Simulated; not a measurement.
System: Ge, space group Imma (No. 74).

The given structure:
```
Ge
1.0
    -2.49590    2.65086    1.43695
     2.49590   -2.65086    1.43695
     2.49590    2.65086   -1.43695
Ge
2
Cartesian
  0.0000 1.3254 0.1841
  2.4959 1.3254 1.2529
```

Calculation: plane-wave DFT, no spin polarisation; energies at scaled volumes of the given cell, shape and fractions fixed, counted from the fit's minimum, third-order Birch-Murnaghan fit. Level: r2SCAN.

| setting | value |
| --- | --- |
| k mesh | 11×11×11 |
| occupations | Fermi–Dirac |
| smearing width | 0.05 eV |
| potentials | built-in PAW |
| wave cutoff | 500 eV |
| density cutoff | 2000 eV |

What does the calculation give for the energy and pressure against volume? The volume takes the values 17.87, 18.25, 18.63, 19.01, 19.39, 19.78, 20.16 Å³/atom.

A third-order Birch–Murnaghan fit gives V0 = 18.68 Å³/atom, B0 = 77.8 GPa and B′ = 4.8. The energy is 9.18 meV/atom at volume 17.87 Å³/atom and 24.45 meV/atom at 20.16 Å³/atom; the lowest computed point is at volume 18.63 Å³/atom (0.02 meV/atom), and no other minimum shows. The pressure falls from 3.79 GPa at volume 17.87 Å³/atom to −4.92 GPa at 20.16 Å³/atom, and changes sign near 18.68 Å³/atom.

```
volume (Å³/atom)  energy (meV/atom)  pressure (GPa)
           17.87               9.18            3.79
           18.25               2.47            1.90
           18.63               0.02            0.19
           19.01               1.40           -1.33
           19.39               6.19           -2.68
           19.78              13.99           -3.87
           20.16              24.45           -4.92
```

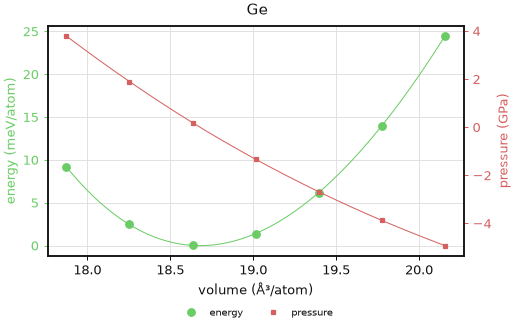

Limits of the calculation: the atomic fractions, and in a volume scan the shape, are frozen while scaling, which makes layered, chain and framework solids too stiff.

Timing: the r2SCAN equation of state behind this (2 atoms in its input) needed 61 s of wall time on 2 threads of Arm Neoverse V2. The host was shared with other jobs. The program was a development build.
